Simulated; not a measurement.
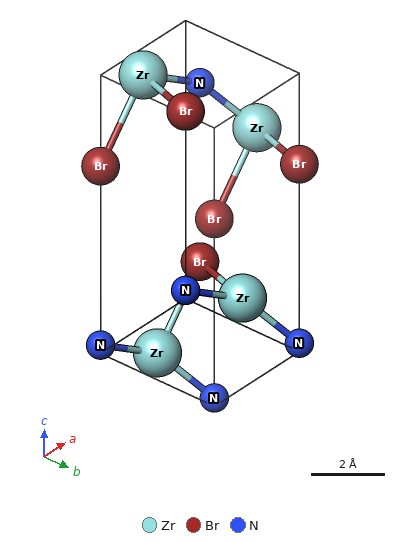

Fig. 1: The structure (ball-and-stick view of the cell of the calculation, seen at an oblique angle). An atom can appear more than once, as a periodic image. Near neighbours in the periodic cell (some may lie outside the picture): Zr has 2 Br at 2.77 Å and 4 N at 2.14 to 2.15 Å; Br has 2 Zr at 2.77 Å; N has 4 Zr at 2.14 to 2.15 Å.

**Band-structure calculation of ZrBrN (part 1 of 2)**

The run: band-structure calculation of ZrBrN (Pmmn, 6 atoms in the cell). Method and program: DFT, HSE06, plane waves, PAW, no spin polarisation (unnamed code).

The structure derives from an entry of the Crystallography Open Database. The geometry comes from this level: r2scan-rvv10 (a point of a series of strains). It belongs to a series of runs on one base structure; here: uniaxial_z strain +5.0%. Figures and captions count atoms from 1; the log counts them from 0 in places.

What the program printed
```
Warning: output.stress: scf.convergence.dr2_threshold = 1e-7 eV (the SCF's general default) is looser than the 6e-10 eV advised for a printed stress (1e-10 eV for each atom of the cell: 6). What an SCF threshold leaves in a stress goes as its square root, and in the free energy as the threshold itself, and one threshold admits the most on a small cell: of the crystals measured, under no hybrid functional and no lock of the moments, on runs that ended without the residual-converged pass, on stresses that held no estimate of that error, the worst erred by over 100 MPa in a component at 1e-7 eV an atom and by under 5 at 1e-10. Set scf.convergence.dr2_threshold to 6e-10 eV or tighter. The threshold is an SCF's pass mark: one that does not reach it within its budget of iterations ends unconverged, or closes short of it on a stop that the run arms, and scf.convergence.dr2_threshold's page says what that costs each kind of run
Warning: output.stress: scf.exx.energy_threshold = 1e-6 eV is looser than the 6e-8 eV advised for a stress under a hybrid functional (1e-8 eV for each atom of the cell: 6). Every SCF of the exchange loop can meet its threshold on dr2 while the loop round them stops early: no threshold on dr2 bounds what that leaves in the stress. Set scf.exx.energy_threshold to 6e-8 eV or tighter. The threshold is the loop's pass mark: a loop that does not reach it within its budget of cycles ends unconverged, and scf.exx.energy_threshold's page has the law
scf.n_extra_bands = 5 over 24 filled bands (N_el = 48.0): the run solves 29 bands
Engine: dft, x86_64-unknown-linux-gnu
Pseudopotentials: kind: paw
Pseudopotential: Zr, paw, valence charge 12, recommended cutoff 420 eV (normal), Zr.paw
Pseudopotential: Br, paw, valence charge 7, recommended cutoff 420 eV (normal), Br.paw
Pseudopotential: N, paw, valence charge 5, recommended cutoff 420 eV (normal), N.paw
Functional definition: HSE06
  parameter a = 0.25
  parameter omega = 0.11/bohr
  exchange = pbe_x - a*pbe_x_sr(omega) + a*exact_x_sr(omega)
  correlation = pbe_c
davidson cushion auto → on  (no smearing: the cushion is to keep the highest requested band from converging to the state above it; pin scf.eigensolver.cushion to override)
Crystal: 6 atoms, lattice volume = 135.369 Å³
Basis set: ecut = 420 eV, 2639 PW (Γ), exchange–correlation on 50×60×128 points (8 copies of the dense FFT grid, shifted against one another)
Bands: 29, of which v1, the nominal top of the filled ones, is band 24 counted from 1 (23 counted from 0)
Symmetry: 8 space group operations
Space group: Pmmn (ITA 59), of the structure as read, at distance tolerance 5.1e-5 Å
k-points: 18 of 32
Non-local potential: Zr, projectors of the file, l = 0: 3, l = 1: 2, l = 2: 2, l = 3: 2
Non-local potential: Br, projectors of the file, l = 0: 2, l = 1: 2, l = 2: 2
Non-local potential: N, projectors of the file, l = 0: 2, l = 1: 2, l = 2: 1
PAW form: soft (Blöchl's): semilocal exchange-correlation on the pseudo side does not see the compensation charge
PAW frozen core: Zr, regenerated for the run's functional, and the local potential with it (the file was generated under x = pbe(κ = 0.804, μ = 0.2195149727645171), c = pbe(β = 0.06672455060314922))
PAW frozen core: Br, regenerated for the run's functional, and the local potential with it (the file was generated under x = pbe(κ = 0.804, μ = 0.2195149727645171), c = pbe(β = 0.06672455060314922))
PAW frozen core: N, regenerated for the run's functional, and the local potential with it (the file was generated under x = pbe(κ = 0.804, μ = 0.2195149727645171), c = pbe(β = 0.06672455060314922))
PAW one-centre angular grid: Zr, 590 points (default); XC on 64 Gauss nodes
PAW one-centre angular grid: Br, 110 points (default); XC on 64 Gauss nodes
PAW one-centre angular grid: N, 110 points (default); XC on 64 Gauss nodes
Initial density: superposition of atomic densities (neutral atoms: chi_scale 0, normalization atom), corrected by the library's trained network
Initial wavefunctions: pseudopotential atomic-orbital guess
Functional: x = pbe(κ = 0.804, μ = 0.2195149727645171), c = pbe(β = 0.06672455060314922), warm-up for x = pbe(κ = 0.804, μ = 0.2195149727645171) + 0.25 (exact − pbe) at short range (hse, ω = 0.20786987370883472 Å⁻¹), c = pbe(β = 0.06672455060314922); HSE06 as pw.x's `hse` composes it (authors' and Libxc's form: `xc: wpbeh`)
SCF iter   1: F=—  HF=-14711.848780 eV  |F-HF|=—  |Δ(HF+E_count)|=         —  Δρ=2.18e-3  dr2=3.36e-3  ethr=1.77e-3  ⟨swp⟩=6.1  Hψ=2289  notcnv=0
preconditioner: auto → none  [insulator: Δε(μ)=1.838 eV  Ē_g=8.659 eV  n_scr=26 (ndim 8)  ℏωp=18.1 eV  f_vac=0.110]
SCF iter   2: F=—  HF=-14711.854066 eV  |F-HF|=—  |Δ(HF+E_count)|=   5.29e-3  Δρ=1.16e-3  dr2=2.11e-3  ethr=6.99e-6  ⟨swp⟩=5.0  Hψ=2032  notcnv=0
SCF iter   3: F=—  HF=-14711.854350 eV  |F-HF|=—  |Δ(HF+E_count)|=   2.84e-4  Δρ=7.07e-4  dr2=8.76e-4  ethr=4.40e-6  ⟨swp⟩=4.1  Hψ=1424  notcnv=0
iter 4 solved again at ethr=1.62e-7 eV; its pass at ethr=1.83e-6 eV (dr2=7.76e-5 eV) is discarded
SCF iter   4: F=-14711.854545 eV  HF=-14711.854530 eV  |F-HF|=1.50e-5  |Δ(HF+E_count)|=   1.79e-4  Δρ=2.92e-4  dr2=7.94e-5  ethr=1.62e-7  ⟨swp⟩=2.6  Hψ=2443  notcnv=0
SCF 1 stopped early in 4 iterations: F = -14711.854545 eV  dr2 = 7.94e-5
  greatest PAW one-centre occupation: 0.995 electrons in one spin orbital (limit 2), on the Zr atom at site 1 (counted from 0), in its partial waves of l = 0
Initial density: handed on by an earlier stage of this run
Initial wavefunctions: those handed on with the density
Functional: x = pbe(κ = 0.804, μ = 0.2195149727645171) + 0.25 (exact − pbe) at short range (hse, ω = 0.20786987370883472 Å⁻¹), c = pbe(β = 0.06672455060314922); HSE06 as pw.x's `hse` composes it (authors' and Libxc's form: `xc: wpbeh`)
Exchange kernel: α = 0.2500, screened, ω = 0.2079 Å⁻¹, Wigner–Seitz truncation, v(0) = 1034.0129 eV·Å³, q-mesh 4×4×2, nearest image of the exchange supercell L = 14.45 Å, pair-density grid 18×20×45, without the augmentation charges, whose exchange is taken in its separable form by FFT convolution over the k-point mesh (sized by the pseudopotential files, 25×30×64 at the most), smooth part of the exact exchange by density-matrix convolution
Frozen-core exchange: fock
SCF iter   1: F=—  HF=-14720.544741 eV  |F-HF|=—  |Δ(HF+E_count)|=         —  Δρ=8.14e-3  dr2=1.70e-1  ethr=1.65e-6  ⟨swp⟩=7.9  Hψ=2994  notcnv=0
preconditioner: auto → none  [insulator: Δε(μ)=3.092 eV  Ē_g=10.539 eV  n_scr=26 (ndim 8)  ℏωp=18.1 eV  f_vac=0.111]
SCF iter   2: F=—  HF=-14720.501452 eV  |F-HF|=—  |Δ(HF+E_count)|=   4.33e-2  Δρ=5.55e-3  dr2=5.54e-2  ethr=1.65e-6  ⟨swp⟩=6.0  Hψ=2516  notcnv=0
SCF iter   3: F=—  HF=-14720.490112 eV  |F-HF|=—  |Δ(HF+E_count)|=   1.13e-2  Δρ=1.71e-3  dr2=5.12e-3  ethr=1.65e-6  ⟨swp⟩=4.9  Hψ=2083  notcnv=0
SCF iter   4: F=—  HF=-14720.513144 eV  |F-HF|=—  |Δ(HF+E_count)|=   2.30e-2  Δρ=1.36e-3  dr2=3.58e-3  ethr=1.65e-6  ⟨swp⟩=4.6  Hψ=1934  notcnv=0
SCF iter   5: F=—  HF=-14720.512070 eV  |F-HF|=—  |Δ(HF+E_count)|=   1.07e-3  Δρ=3.47e-4  dr2=2.98e-4  ethr=1.65e-6  ⟨swp⟩=4.0  Hψ=1650  notcnv=0
SCF iter   6: F=—  HF=-14720.512022 eV  |F-HF|=—  |Δ(HF+E_count)|=   4.75e-5  Δρ=1.44e-4  dr2=7.08e-5  ethr=4.58e-7  ⟨swp⟩=3.6  Hψ=1376  notcnv=0
SCF iter   7: F=—  HF=-14720.512470 eV  |F-HF|=—  |Δ(HF+E_count)|=   4.47e-4  Δρ=1.80e-4  dr2=5.21e-5  ethr=7.07e-8  ⟨swp⟩=4.8  Hψ=1866  notcnv=0
SCF iter   8: F=-14720.512452 eV  HF=-14720.512456 eV  |F-HF|=3.72e-6  |Δ(HF+E_count)|=   1.35e-5  Δρ=5.34e-5  dr2=4.77e-6  ethr=7.07e-8  ⟨swp⟩=3.0  Hψ=1329  notcnv=0
SCF 2 stopped early in 8 iterations: F = -14720.512452 eV  dr2 = 4.77e-6
  Residual-converged pass: ⟨swp⟩=4.8  Hψ=1801  notcnv=0  max |occ|·‖R‖ = 6.6e-6 eV (tolerance 6.7e-6 eV)  dr2=4.65e-6  dr2_onsite=1.99e-7  max |Δocc| = 0.0e0
  greatest PAW one-centre occupation: 0.993 electrons in one spin orbital (limit 2), on the Zr atom at site 1 (counted from 0), in its partial waves of l = 0
hybrid outer 1: dexx = +2.780e-2 eV, tail = 4.65e-5 eV
Exchange kernel: α = 0.2500, screened, ω = 0.2079 Å⁻¹, Wigner–Seitz truncation, v(0) = 1034.0129 eV·Å³, q-mesh 4×4×2, nearest image of the exchange supercell L = 14.45 Å, pair-density grid 18×20×45, without the augmentation charges, whose exchange is taken in its separable form by FFT convolution over the k-point mesh (sized by the pseudopotential files, 25×30×64 at the most), smooth part of the exact exchange by density-matrix convolution
Frozen-core exchange: fock
SCF iter   1: F=—  HF=-14720.512768 eV  |F-HF|=—  |Δ(HF+E_count)|=         —  Δρ=4.33e-5  dr2=2.87e-6  ethr=4.84e-7  ⟨swp⟩=3.7  Hψ=1386  notcnv=0
preconditioner: auto → none  [insulator: Δε(μ)=2.908 eV  Ē_g=10.336 eV  n_scr=26 (ndim 8)  ℏωp=18.1 eV  f_vac=0.115]
SCF iter   2: F=—  HF=-14720.512768 eV  |F-HF|=—  |Δ(HF+E_count)|=   3.09e-7  Δρ=1.51e-5  dr2=1.75e-7  ethr=5.01e-9  ⟨swp⟩=4.1  Hψ=1609  notcnv=0
SCF iter   3: F=—  HF=-14720.512768 eV  |F-HF|=—  |Δ(HF+E_count)|=   6.91e-7  Δρ=9.30e-6  dr2=1.45e-7  ethr=1.92e-10  ⟨swp⟩=5.9  Hψ=1894  notcnv=0
SCF iter   4: F=—  HF=-14720.512768 eV  |F-HF|=—  |Δ(HF+E_count)|=   3.58e-8  Δρ=1.21e-6  dr2=3.61e-9  ethr=1.92e-10  ⟨swp⟩=3.2  Hψ=1433  notcnv=0
SCF iter   5: F=-14720.512768 eV  HF=-14720.512768 eV  |F-HF|=1.80e-9  |Δ(HF+E_count)|=   2.03e-8  Δρ=1.01e-6  dr2=2.24e-9  ethr=3.42e-12  ⟨swp⟩=6.3  Hψ=1880  notcnv=0  defer=23
SCF 3 converged in 5 iterations: F = -14720.512768 eV  dr2 = 2.24e-9
  Residual-converged pass: ⟨swp⟩=3.0  Hψ=1152  notcnv=0  max |occ|·‖R‖ = 7.5e-7 eV (tolerance 7.7e-7 eV)  dr2=2.24e-9  dr2_onsite=5.50e-11  max |Δocc| = 0.0e0
```

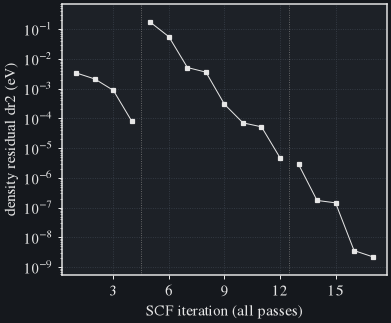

Fig. 2: Convergence of the self-consistent field: density residual dr2 against the SCF iteration. The run starts with a semilocal functional; after that each stretch between dotted lines is one SCF of the hybrid functional between two exact rebuilds of the exchange operator by the outer loop. Early passes are stopped at a loose threshold. The passes take 4, 8 and 5 iterations.

```
hybrid outer 2: dexx = +1.067e-6 eV, tail = 1.51e-8 eV, Δε = 1.48e-3 eV (about 2.78e-5 eV left of the loop's levels), ΔF = 1.10e-2 eV/Å (tail 8.46e-4)
the search or the solves at the SCF's close seem to have found levels that the self-consistency loop had missed (the run counts 1). By its estimate they hold under 1e-12 electrons; where the run keeps them, the occupations were computed again with them
NSCF: frozen V_eff on 9 k-points
hybrid SCF converged: 2 outer / 13 inner (+4 warm-up), last move |dexx| = 1.07e-6 eV, tail = 1.51e-8 eV
Stability not checked: this state was not tested for a lower state beside it, because the functional holds exact exchange (a hybrid, or Hartree-Fock), whose exchange loop this test does not read (fock_operator; see scf.lower_state_search)
Free energy (F): -14720.512769 eV
Frozen-core exchange: fock
Harris-Foulkes:  -14720.512769 eV  (|F-HF|=1.80e-9)
Internal energy: -14720.512769 eV  (E = F + TS)
E sigma→0 (E₀):  -14720.512769 eV
Fermi energy:    5.134503 eV
--- Per-component energies (eV) ---
  E_band       = -477.983038
  E_kinetic    = 1195.837786
  E_local      = -4914.515204  (includes V_loc(G=0)·N_el)
  E_nonlocal   = 380.851734
  E_hartree    = 1950.234590
  E_xc         = -775.005983
  E_vxc        = -594.916154  (∫ρ·V_xc dr)
  E_exx        = -116.748635  (= α·E_x^exact, valence–valence)
  E_paw        = -10744.463843  (= ΣΔE_a)
  E_vpaw       = -212.215888  (= ΣTr[D̂ρ^β])
  E_aug_tail   = 0.000238  (compensation charges beyond the density's cutoff)
  E_ewald      = -1695.144523
  E_core_change = -1.558927  (= ΣΔE_core)
  E_smearing   = -0.000000  (= −TS)
  E_closure    = -0.000000  (closes the sum)
  Σ components = -14720.512769   (vs F -14720.512769, Δ=0.00e0)
--- Forces (eV/Å), atoms counted from 1 ---
  atom   1  Zr     0.00000000     0.00000000    -0.21583529
  atom   2  Zr     0.00000000     0.00000000     0.21583529
  atom   3  Br     0.00000000     0.00000000    -0.10615541
  atom   4  Br     0.00000000     0.00000000     0.10615541
  atom   5  N      0.00000000     0.00000000     0.08186371
  atom   6  N      0.00000000     0.00000000    -0.08186371
  max |Σ_I F_I| component: 2.78e-17 eV/Å
--- Stress (GPa, compression-positive) ---
       -0.671382       0.000000       0.000000
        0.000000      -0.500882       0.000000
        0.000000       0.000000      -0.818401
  P = ⅓ Tr σ = -0.6636 GPa (-6.636 kbar)
--- Band table (eV; the first three rows and the last of 18) ---
  k-point 0: bands = ["-46.4007", "-46.2965", "-23.3401", "-23.2597", "-23.0942", "-22.9691", "-22.8479", "-22.7994", "-10.4458", "-10.0831", "-9.4494", "-9.1867", "0.4217", "1.2044", "1.2219", "1.2235", "2.7643", "2.7768", "3.4802", "3.5005", "3.5779", "3.9081", "4.6348", "5.1345", "8.0422", "9.5402", "9.6329", "10.7996", "10.8494"]
  k-point 1: bands = ["-46.4006", "-46.2965", "-23.3400", "-23.2597", "-23.0942", "-22.9692", "-22.8479", "-22.7994", "-10.3646", "-10.2044", "-9.4003", "-9.1940", "0.2965", "1.2090", "1.2229", "1.4788", "2.7374", "2.7774", "3.2701", "3.3775", "3.7237", "4.0298", "4.5430", "5.1104", "8.0423", "9.5432", "9.6038", "10.7759", "10.7992"]
  k-point 2: bands = ["-46.3839", "-46.3102", "-23.3979", "-23.3851", "-23.0474", "-22.9054", "-22.8663", "-22.8386", "-10.2771", "-10.0575", "-9.1117", "-8.8378", "0.2812", "1.1433", "1.2300", "1.4660", "2.2787", "2.5533", "2.9538", "3.1256", "3.4691", "3.9555", "4.2723", "4.2872", "9.3076", "9.3705", "9.6719", "9.7532", "10.7342"]
  k-point 17: bands = ["-46.3294", "-46.3294", "-23.5652", "-23.5652", "-23.0855", "-23.0855", "-22.8839", "-22.8839", "-9.7346", "-9.7346", "-8.2646", "-8.2646", "0.1372", "0.1372", "1.5542", "1.5542", "2.4615", "2.4615", "2.5747", "2.5747", "3.3855", "3.3855", "3.5558", "3.5558", "9.3707", "9.3707", "9.5091", "9.5091", "11.2472"]
```

Time and hardware: the HSE06 single point behind this (6 atoms in its input) took 3 min of wall time on 4 threads of Intel Xeon at 2.5 GHz (Skylake/Cascade Lake), with a peak memory of 2.2 GiB. Launch command: `dft run input.yaml --threads 4 --pin off --max-ram 4608MiB --backend cpu --events-out ev --progress --plain --runs-dir out`. The host was shared, and the unnamed code was a development build.
